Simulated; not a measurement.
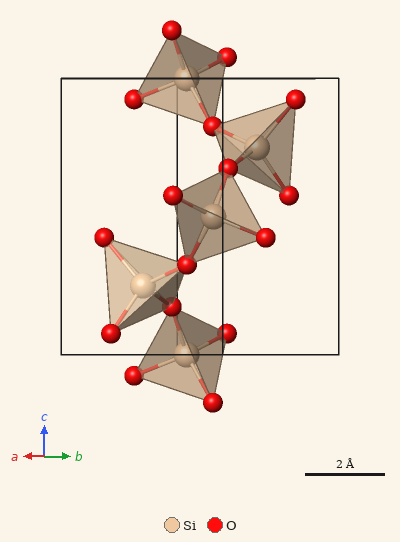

**Figure 1.** The structure as given in the input (polyhedral view of the cell of the calculation, seen at an oblique angle; polyhedra are completed across the faces of the cell).

Run report: SiO2, single-point calculation

System: SiO2 (P4₃2₁2, 12 atoms in the cell).
Method: DFT r2SCAN, scalar-relativistic, plane waves, PAW, no spin polarisation.

The structure derives from a Materials Project entry. It belongs to a series of runs on one base structure; here: band edges sought over the zone.

## Log
```
Engine: dft, aarch64-unknown-linux-gnu
Pseudopotentials: kind: paw
Pseudopotential: Si, paw, valence charge 4, recommended cutoff 500 eV (meta_gga), Si.paw
Pseudopotential: O, paw, valence charge 6, recommended cutoff 500 eV (meta_gga), O.paw
Functional definition: r2SCAN
  parameter k0 = 0.174
  parameter k1 = 0.065
  parameter a1 = 4.9479
  exchange = r2scan_x(k0 = k0, k1 = k1, a1 = a1)
  correlation = r2scan_c
Crystal: 12 atoms, lattice volume = 179.590 Å³
Basis set: ecut = 500 eV, 4541 PW (Γ), exchange–correlation on 160×160×216 points (64 copies of the dense FFT grid, shifted against one another)
Bands: 44, of which v1, the nominal top of the filled ones, is band 32 counted from 1 (31 counted from 0)
Symmetry: 8 space group operations
Space group: P43212 (ITA 96), of the structure as read, at distance tolerance 5.6e-5 Å
k-points: 30 of 144 (time reversal used)
Non-local potential: Si, projectors of the file, l = 0: 2, l = 1: 2, l = 2: 2
Non-local potential: O, projectors of the file, l = 0: 2, l = 1: 2, l = 2: 1
PAW form: soft (Blöchl's): semilocal exchange-correlation on the pseudo side does not see the compensation charge
PAW frozen core: Si, regenerated for the run's functional (the file was generated under x = pbe(κ = 0.804, μ = 0.2195149727645171), c = pbe(β = 0.06672455060314922))
PAW frozen core: O, regenerated for the run's functional (the file was generated under x = pbe(κ = 0.804, μ = 0.2195149727645171), c = pbe(β = 0.06672455060314922))
PAW one-centre angular grid: Si, 302 points (default); XC on 160 Gauss nodes
PAW one-centre angular grid: O, 302 points (default); XC on 160 Gauss nodes
Initial density: read from a saved state, or passed on in memory by an earlier SCF of this step, an earlier step, the calling program or the single point that the run made first
Initial wavefunctions: pseudopotential atomic-orbital guess
Functional: x = r2scan, c = r2scan; τ floored in thin density (d = 2e-4 eV/Å³)
iter 1 solved again at ethr=2.09e-7 eV; its pass at ethr=3.10e-3 eV (dr2=1.34e-4 eV) is discarded
SCF iter   1: F=—  HF=-7120.290149 eV  |F-HF|=—  |Δ(HF+E_count)|=         —  Δρ=1.51e-6  dr2=2.62e-9  dr2_τ=2.45e-10  ethr=2.09e-7  ⟨swp⟩=4.2  Hψ=10790  notcnv=0
eigensolver tolerance schedule: the retry pair's looser diagonalisation over-reported the residual by 51218.57 of it (diagonalisation noise at an unbounded share of the residual, at the tolerance the schedule requests for it); recorded, not acted on — ethr = c·dr2/N_el stays at c = 1.0e-1
preconditioner: auto → Resta (q_TF=auto, 2.297 Å⁻¹)  ε∞=2.6  [insulator: Δε(μ)=6.248 eV  Ē_g=17.755 eV  σ=0.020 eV  W_gap=1.00  n_scr=36 (ndim 8)  ℏωp=22.2 eV  f_vac=0.253  D(μ)=0.00/eV (n_scr^D=0)  ε∞_Penn≈2.6]
SCF iter   2: F=—  HF=-7120.290148 eV  |F-HF|=—  |Δ(HF+E_count)|=   1.20e-6  Δρ=1.21e-6  dr2=1.79e-9  dr2_τ=4.77e-10  ethr=4.09e-12  ⟨swp⟩=8.7  Hψ=6073  notcnv=0
SCF iter   3: F=-7120.290148 eV  HF=-7120.290148 eV  |F-HF|=9.82e-11  |Δ(HF+E_count)|=  3.33e-10  Δρ=5.85e-7  dr2=5.02e-10  dr2_τ=4.44e-11  ethr=2.80e-12  ⟨swp⟩=1.0  Hψ=3513  notcnv=0
SCF 1 converged in 3 iterations: F = -7120.290148 eV  dr2 = 5.02e-10
  greatest PAW one-centre occupation: 0.869 electrons in one spin orbital (limit 2), on the O atom at site 11 (counted from 0), in its partial waves of l = 0
NSCF: frozen V_eff on 40 k-points
NSCF: frozen V_eff on 40 k-points
NSCF: frozen V_eff on 40 k-points
NSCF: frozen V_eff on 13 k-points
NSCF: frozen V_eff on 5 k-points
NSCF: frozen V_eff on 5 k-points
NSCF: frozen V_eff on 5 k-points
NSCF: frozen V_eff on 5 k-points
NSCF: frozen V_eff on 3 k-points
SCF converged after 3 iterations
Free energy (F): -7120.290148 eV
Harris-Foulkes:  -7120.290148 eV  (|F-HF|=9.82e-11)
Internal energy: -7120.290148 eV  (E = F + TS)
E sigma→0 (E₀):  -7120.290148 eV
Fermi energy:    3.735539 eV
--- Per-component energies (eV) ---
  E_band       = -423.507426
  E_kinetic    = 1619.930754
  E_local      = -4675.273799  (includes V_loc(G=0)·N_el)
  E_nonlocal   = 471.733409
  E_hartree    = 1735.216209
  E_xc         = -799.639628
  E_vxc        = -1058.857469  (∫ρ·V_xc dr)
  E_paw        = -3367.781437  (= ΣΔE_a)
  E_vpaw       = -318.471015  (= ΣTr[D̂ρ^β])
  E_aug_tail   = 0.008480  (compensation charges beyond the density's cutoff)
  E_vtau       = 66.990775  (kinetic-family band-sum trace: ∫τ·v_τ [+ j·A + Jᵃ·Aᵃ] dr)
  E_ewald      = -2103.922877
  E_core_change = -0.561259  (= ΣΔE_core)
  E_smearing   = -0.000000  (= −TS)
  E_closure    = -0.000000  (closes the sum)
  Σ components = -7120.290148   (vs F -7120.290148, Δ=0.00e0)
--- Forces (eV/Å), atoms counted from 1 ---
  atom   1  Si    -0.00040696    -0.00040696    -0.00000000
  atom   2  Si     0.00040696    -0.00040696     0.00000000
  atom   3  Si    -0.00040696     0.00040696     0.00000000
  atom   4  Si     0.00040696     0.00040696     0.00000000
  atom   5  O     -0.00021071     0.00152015     0.00050157
  atom   6  O      0.00021071    -0.00152015     0.00050157
  atom   7  O      0.00152015    -0.00021071    -0.00050157
  atom   8  O      0.00152015     0.00021071     0.00050157
  atom   9  O     -0.00152015     0.00021071    -0.00050157
  atom  10  O     -0.00021071    -0.00152015    -0.00050157
  atom  11  O      0.00021071     0.00152015    -0.00050157
  atom  12  O     -0.00152015    -0.00021071     0.00050157
  max |Σ_I F_I| component: 1.08e-17 eV/Å
--- Stress (GPa, compression-positive) ---
       -0.728410       0.000000       0.000000
        0.000000      -0.728410       0.000000
        0.000000       0.000000      -0.389914
  P = ⅓ Tr σ = -0.6156 GPa (-6.156 kbar)
--- Band table (eV; the first three rows and the last of 30) ---
  k-point 0: bands = ["-19.8008", "-18.9150", "-18.9150", "-17.7804", "-17.7664", "-17.7608", "-17.7481", "-17.7481", "-9.0832", "-6.9402", "-6.9402", "-5.2620", "-5.1955", "-5.1955", "-4.6918", "-4.5642", "-2.3305", "-2.3305", "-2.3247", "-1.8035", "-1.7997", "-1.4855", "-1.2697", "-1.2423", "-1.2423", "-0.7428", "-0.7428", "-0.5540", "-0.0852", "0.3616", "0.3616", "0.6113", "6.8597", "10.1287", "10.1287", "10.5530", "10.5530", "11.0986", "11.3314", "12.3972", "12.3972", "12.5783", "12.7205", "12.8589"]
  k-point 1: bands = ["-19.7388", "-19.2742", "-18.5216", "-17.8814", "-17.7636", "-17.7591", "-17.7507", "-17.7500", "-8.9067", "-7.7203", "-6.2165", "-5.3614", "-5.1579", "-5.0965", "-4.7923", "-4.6660", "-2.3048", "-2.2781", "-2.2119", "-1.7590", "-1.7130", "-1.4613", "-1.4204", "-1.3133", "-1.2761", "-1.1528", "-0.4273", "-0.2749", "-0.0309", "0.1838", "0.3127", "0.4937", "7.1980", "9.1992", "10.5307", "10.8205", "10.8508", "11.1442", "11.1940", "12.1615", "12.1827", "12.5315", "12.5656", "12.8804"]
  k-point 2: bands = ["-19.5580", "-19.5580", "-18.1524", "-18.1524", "-17.7571", "-17.7571", "-17.7546", "-17.7546", "-8.4185", "-8.4185", "-5.6730", "-5.6730", "-4.9972", "-4.9972", "-4.8912", "-4.8912", "-2.2513", "-2.2513", "-1.9228", "-1.9228", "-1.5445", "-1.5445", "-1.3916", "-1.3916", "-1.3749", "-1.3749", "-0.1375", "-0.1375", "0.1010", "0.1010", "0.1965", "0.1965", "8.0802", "8.0802", "10.9467", "10.9467", "11.0052", "11.0052", "11.7739", "11.7739", "11.8595", "11.8595", "12.7754", "12.7754"]
  k-point 29: bands = ["-18.8943", "-18.8943", "-18.8943", "-18.8943", "-17.7996", "-17.7996", "-17.7996", "-17.7996", "-6.9698", "-6.9698", "-6.9698", "-6.9698", "-4.5958", "-4.5958", "-4.5958", "-4.5958", "-2.3972", "-2.3972", "-2.3972", "-2.3972", "-1.6453", "-1.6453", "-1.6453", "-1.6453", "-0.7714", "-0.7714", "-0.7714", "-0.7714", "-0.0529", "-0.0529", "-0.0529", "-0.0529", "10.4529", "10.4529", "10.4529", "10.4529", "11.1020", "11.1020", "11.1020", "11.1020", "11.9540", "11.9540", "11.9540", "11.9540"]
```

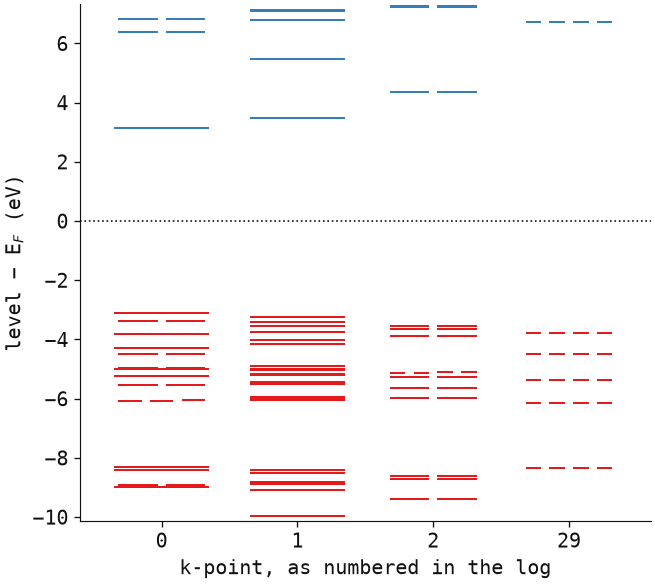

**Figure 2.** Kohn–Sham levels near the Fermi level (dotted) at the few k-points that the log prints; levels within 0.02 eV of each other stand side by side. Among these points the highest filled and lowest empty levels are 6.25 eV apart, which is the gap on the mesh.

The run was set up as follows.

## Input file
```yaml
crystal:
  lattice:
    - [5.0562992907, 0.0, 0.0]
    - [0.0, 5.0562992907, 0.0]
    - [0.0, 0.0, 7.0245090018]
  atoms:
    - { symbol: Si, position: [0.2056107609, 0.2056107609, 0.0] }
    - { symbol: Si, position: [0.2943892391, 0.7056107609, 0.75] }
    - { symbol: Si, position: [0.7056107609, 0.2943892391, 0.25] }
    - { symbol: Si, position: [0.7943892391, 0.7943892391, 0.5] }
    - { symbol: O, position: [0.5930291886, 0.7411652761, 0.6737900311] }
    - { symbol: O, position: [0.4069708114, 0.2588347239, 0.1737900311] }
    - { symbol: O, position: [0.7411652761, 0.5930291886, 0.3262099689] }
    - { symbol: O, position: [0.2411652761, 0.9069708114, 0.9237900311] }
    - { symbol: O, position: [0.2588347239, 0.4069708114, 0.8262099689] }
    - { symbol: O, position: [0.0930291886, 0.7588347239, 0.5762099689] }
    - { symbol: O, position: [0.9069708114, 0.2411652761, 0.0762099689] }
    - { symbol: O, position: [0.7588347239, 0.0930291886, 0.4237900311] }
basis:
  ecutwfc: 500
kpoints:
  mp_grid: { grid: [6, 6, 4] }
  band_path: { path: [VBM, CBM], npoints: 2 }
hamiltonian:
  xc: r2scan
scf:
  occupations: { method: gaussian, width: 0.02 }
output:
  forces: true
  stress: true
  eigenvalues: true
checkpoint:
  read: start.run
  write: ck
  compress: false
  write_wavefunctions: false
  write_every: 100000
```

Run as:
```bash
dft run input.yaml --threads 2 --pin off --max-ram 5120MiB --backend cpu --events-out ev --progress --plain --runs-dir out
```

## Results in brief

| quantity | value |
| --- | --- |
| outcome | converged |
| space group (tolerance 0.01 Å) | P4₃2₁2 (96) |
| electrons treated | 64 |
| free energy | −7120.2901 eV |
| Fermi energy | 3.736 eV |
| gap on the k-point mesh | 6.25 eV |
| gap on the band path | 6.25 eV |
| pressure | −0.62 GPa |
| largest force (length of the vector) | 0.002 eV/Å |
| hardware | 2 threads of Arm Neoverse V2, 24 GiB of memory available, shared host |
| wall time | 61 s (CPU time 2 min) |
| peak memory | 0.75 GiB |
